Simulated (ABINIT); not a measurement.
**WSi2: optical-spectrum calculation (part 1 of 2)**

WSi2 (I4/mmm, 3 atoms in the cell), computed with Kohn-Sham DFT of a periodic cell, PBE, PseudoDojo NC SR PBE v0.4.1 standard, no spin polarisation (ABINIT 10.8.3).

The structure derives from an entry of the Crystallography Open Database.

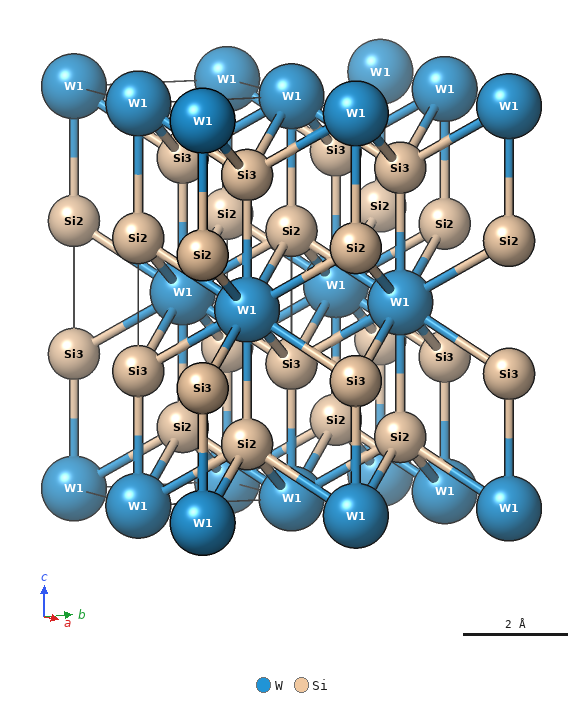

Fig. 1: The structure as given in the input (ball-and-stick view of the cell 2 times as large as that of the calculation, set on its symmetry axes, repeated 2 × 2 × 1, seen slightly off an axis; atoms are numbered from 1 in the order of the input). An atom can appear more than once, as a periodic image.

Key numbers:

| quantity | value |
| --- | --- |
| outcome | converged |
| space group (tolerance 0.01 Å) | I4/mmm (139) |
| electrons treated | 22 |
| free energy | −2295.3426 eV |
| Fermi energy | 13.710 eV |
| gap on the k-point mesh | none (metallic) |
| pressure | 3.19 GPa |
| largest force (length of the vector) | 0.078 eV/Å |
| hardware | 1 thread of Arm Neoverse V1, 24 GiB of memory available, shared host |
| wall time | 12 min |
| peak memory | 1.5 GiB |

Remarks:

Points of doubt noted for this run: no intraband term. Spin–orbit coupling is left out, which matters for W.

Input:
```
# Datasets
ndtset 3

# Pseudopotentials
pp_dirpath "./"
pseudos "W.upf, Si.upf"

# Structure
acell 4.5267083761 4.5267083761 4.5267083761 Angstrom
rprim
    -0.3549820016     0.3549820016     0.8648558013
     0.3549820016    -0.3549820016     0.8648558013
     0.3549820016     0.3549820016    -0.8648558013
ntypat 2
znucl 74 14
natom 3
typat 1 2 2
xred
            0.0            0.0            0.0
   0.6653000000   0.6653000000            0.0
   0.3347000000   0.3347000000            0.0

# Plane-wave basis
ecut 816.341587 eV

# k points
ngkpt 12 12 12
nshiftk 1
shiftk 0.0 0.0 0.0
istwfk *1

# Exchange and correlation
ixc 11

# Bands and occupations
occopt 3
tsmear 0.05 eV

# SCF cycle
nstep 80

# Output
iomode 3
prteig 0
prtebands 0

# Dataset 1: ground state
nband1 15
tolvrs1 1.0e-12
prtden1 1
prtwf1 0
kptopt1 1

# Dataset 2: empty bands at fixed density
iscf2 -3
getden2 1
nband2 23
nbdbuf2 4
tolwfr2 1.0e-12
nstep2 120
prtden2 0
kptopt2 1

# Dataset 3: wave functions and velocity matrix elements in the full zone
optdriver3 8
wfk_task3 "wfk_optics_fullbz"
getwfk3 2
nband3 19
kptopt3 1
prtevk3 1
inclvkb3 2
```

File optic.abi:
```
&FILES
 ddkfile_1 = 'runo_DS3_1_EVK.nc',
 ddkfile_2 = 'runo_DS3_2_EVK.nc',
 ddkfile_3 = 'runo_DS3_3_EVK.nc',
 wfkfile = 'runo_DS3_WFK.nc'
/
&PARAMETERS
 broadening = 0.003675,
 domega = 0.002,
 maxomega = 0.8,
 scissor = 0.000000,
 tolerance = 0.002
/
&COMPUTATIONS
 num_lin_comp = 2,
 lin_comp = 11,33,
 num_nonlin_comp = 0
/
```

Launch command:
```bash
abinit run.abi > log 2>&1
optic optic.abi > optic.log 2>&1
```

What the program printed:
```
.Version 10.8.3 of ABINIT
 DATASET    1 : space group I4/m m m (#139); Bravais tI (body-center tetrag.)
================================================================================
 Values of the parameters that define the memory need for DATASET  1.
     intxc =       0    ionmov =       0      iscf =       7    lmnmax =       8
     lnmax =       8     mgfft =      45  mpssoang =       4    mqgrid =    3001
     natom =       3  nloc_mem =       1    nspden =       1   nspinor =       1
    nsppol =       1      nsym =      16    n1xccc =    2501    ntypat =       2
    occopt =       3   xclevel =       2
       mpw =        2165          nfft =       91125          nkpt =         163
================================================================================
================================================================================

 DATASET    2 : space group I4/m m m (#139); Bravais tI (body-center tetrag.)
================================================================================
 Values of the parameters that define the memory need for DATASET  2.
     intxc =       0    ionmov =       0      iscf =      -3    lmnmax =       8
     lnmax =       8     mgfft =      45  mpssoang =       4    mqgrid =    3001
     natom =       3  nloc_mem =       1    nspden =       1   nspinor =       1
    nsppol =       1      nsym =      16    n1xccc =    2501    ntypat =       2
    occopt =       3   xclevel =       2
       mpw =        2165          nfft =       91125          nkpt =         163
================================================================================
================================================================================

 DATASET    3 : space group I4/m m m (#139); Bravais tI (body-center tetrag.)
================================================================================
 Values of the parameters that define the memory need for DATASET  3.
     intxc =       0    ionmov =       0      iscf =       7    lmnmax =       8
     lnmax =       8     mgfft =      45  mpssoang =       4    mqgrid =    3001
     natom =       3  nloc_mem =       1    nspden =       1   nspinor =       1
    nsppol =       1      nsym =      16    n1xccc =    2501    ntypat =       2
    occopt =       3   xclevel =       2
       mpw =        2165          nfft =       91125          nkpt =         163
================================================================================
================================================================================

--------------------------------------------------------------------------------
------------- Echo of variables that govern the present computation ------------
--------------------------------------------------------------------------------
 -outvars: echo values of preprocessed input variables --------
            acell      8.5542390827E+00  8.5542390827E+00  8.5542390827E+00 Bohr
              amu      1.83850000E+02  2.80855000E+01
             ecut      3.00000000E+01 Hartree
           getden1          0
           getden2          1
           getden3          0
           getwfk1          0
           getwfk2          0
           getwfk3          2
             iscf1          7
             iscf2         -3
             iscf3          7
                       outvar_i_n : Printing only first  50 k-points.
              ixc          11
           jdtset        1    2    3
                       outvar_i_n : Printing only first  50 k-points.
         kptrlatt       12    0    0      0   12    0      0    0   12
          kptrlen      7.28784219E+01
            natom           3
            nband1         15
            nband2         23
            nband3         19
           nbdbuf1          0
           nbdbuf2          4
           nbdbuf3          0
           ndtset           3
            ngfft          45      45      45
             nkpt         163
            nstep1         80
            nstep2        120
            nstep3         80
             nsym          16
           ntypat           2
                       prtocc : prtvol=0, do not print more k-points.
                       prtocc : prtvol=0, do not print more k-points.
                       prtocc : prtvol=0, do not print more k-points.
           occopt           3
        optdriver1          0
        optdriver2          0
        optdriver3          8
           prtden1          1
           prtden2          0
           prtden3          1
        prtebands           0
           prteig           0
           prtevk1          0
           prtevk2          0
           prtevk3          1
            prtwf1          0
            prtwf2          1
            prtwf3          1
            rprim     -3.5498200160E-01  3.5498200160E-01  8.6485580130E-01
                       3.5498200160E-01 -3.5498200160E-01  8.6485580130E-01
                       3.5498200160E-01  3.5498200160E-01 -8.6485580130E-01
          spgroup         139
           tolvrs1     1.00000000E-12
           tolvrs2     0.00000000E+00
           tolvrs3     0.00000000E+00
           tolwfr1     0.00000000E+00
           tolwfr2     1.00000000E-12
           tolwfr3     0.00000000E+00
           tsmear      1.83746611E-03 Hartree
            typat      1  2  2
         wfk_task1          0
         wfk_task2          0
         wfk_task3          7
                       outvars : Printing only first  50 k-points.
           xangst      0.0000000000E+00  0.0000000000E+00  0.0000000000E+00
                       9.3843671544E-17 -4.5980333231E-17  5.2092324698E+00
                       7.3290081236E-18  1.6750143136E-17  2.6206675299E+00
            xcart      0.0000000000E+00  0.0000000000E+00  0.0000000000E+00
                       1.7733883787E-16 -8.6890236985E-17  9.8440226941E+00
                       1.3849818128E-17  3.1653183097E-17  4.9523438986E+00
             xred      0.0000000000E+00  0.0000000000E+00  0.0000000000E+00
                       6.6530000000E-01  6.6530000000E-01  1.4893066872E-17
                       3.3470000000E-01  3.3470000000E-01  7.4924236915E-18
            znucl       74.00000   14.00000

================================================================================

 chkinp: Checking input parameters for consistency, jdtset=   1.

 chkinp: Checking input parameters for consistency, jdtset=   2.

 chkinp: Checking input parameters for consistency, jdtset=   3.

================================================================================
== DATASET  1 ==================================================================

--- !DatasetInfo
iteration_state: {dtset: 1, }
dimensions: {natom: 3, nkpt: 163, mband: 15, nsppol: 1, nspinor: 1, nspden: 1, mpw: 2165, }
cutoff_energies: {ecut:  30.0, pawecutdg:  -1.0, }
electrons: {nelect:   2.20000000E+01, charge:   0.00000000E+00, occopt:   3.00000000E+00, tsmear:   1.83746611E-03, }
meta: {optdriver: 0, ionmov: 0, optcell: 0, iscf: 7, paral_kgb: 0, }
...

 Exchange-correlation functional for the present dataset will be:
  GGA: Perdew-Burke-Ernzerhof functional - ixc=11
  J.P.Perdew, K.Burke, M.Ernzerhof, PRL 77, 3865 (1996)

 Real(R)+Recip(G) space primitive vectors, cartesian coordinates (Bohr,Bohr^-1):
 R(1)= -3.0366009  3.0366009  7.3981833  G(1)=  0.0000000  0.1646578  0.0675842
 R(2)=  3.0366009 -3.0366009  7.3981833  G(2)=  0.1646578  0.0000000  0.0675842
 R(3)=  3.0366009  3.0366009 -7.3981833  G(3)=  0.1646578  0.1646578  0.0000000
 Unit cell volume ucvol=  2.7287297E+02 bohr^3
 Angles (23,13,12)=  1.38415317E+02  1.38415317E+02  6.02675125E+01 degrees

 getcut: wavevector=  0.0000  0.0000  0.0000  ngfft=  45  45  45
         ecut(hartree)=     30.000   => boxcut(ratio)=   2.08831

--- Pseudopotential description ------------------------------------------------
- pspini: atom type   1  psp file is ./W.upf
  74.00000  14.00000  171031                  znucl, zion, pspdat
12 -101130 3 -1 1396                          pspcod,pspxc,lmax,lloc,mmax
     nproj     2     2     2     2

- pspini: atom type   2  psp file is ./Si.upf
  14.00000   4.00000  171031                  znucl, zion, pspdat
12 -101130 2 -1 1510                          pspcod,pspxc,lmax,lloc,mmax
     nproj     2     2     2     0

   6.68664179E+02                                ecore*ucvol(ha*bohr**3)
--------------------------------------------------------------------------------

================================================================================

--- !BeginCycle
iteration_state: {dtset: 1, }
solver: {iscf: 7, nstep: 80, nline: 4, wfoptalg: 0, }
tolerances: {tolvrs: 1.00E-12, }
...

     iter   Etot(hartree)      deltaE(h)  residm     vres2
 ETOT  1  -84.317780844655    -8.432E+01 8.283E-02 2.757E+01
 ETOT  2  -84.346928926976    -2.915E-02 7.106E-02 5.409E+01
 ETOT  3  -84.352265128333    -5.336E-03 2.872E-02 1.764E-01
 ETOT  4  -84.352284549873    -1.942E-05 7.594E-03 3.600E-03
 ETOT  5  -84.352284971289    -4.214E-07 3.396E-03 1.938E-04
 ETOT  6  -84.352284989893    -1.860E-08 3.815E-03 1.976E-06
 ETOT  7  -84.352284990150    -2.563E-10 4.786E-03 3.965E-08
 ETOT  8  -84.352284990152    -2.458E-12 4.094E-03 1.462E-09
 ETOT  9  -84.352284990155    -2.615E-12 2.308E-03 2.615E-11
 ETOT 10  -84.352284990153     2.004E-12 1.446E-03 4.740E-14

 At SCF step   10       vres2   =  4.74E-14 < tolvrs=  1.00E-12 =>converged.

 Cartesian components of stress tensor (hartree/bohr^3)
  sigma(1 1)= -1.01902398E-04  sigma(3 2)=  0.00000000E+00
  sigma(2 2)= -1.01902398E-04  sigma(3 1)=  0.00000000E+00
  sigma(3 3)= -1.21171343E-04  sigma(2 1)=  0.00000000E+00
```
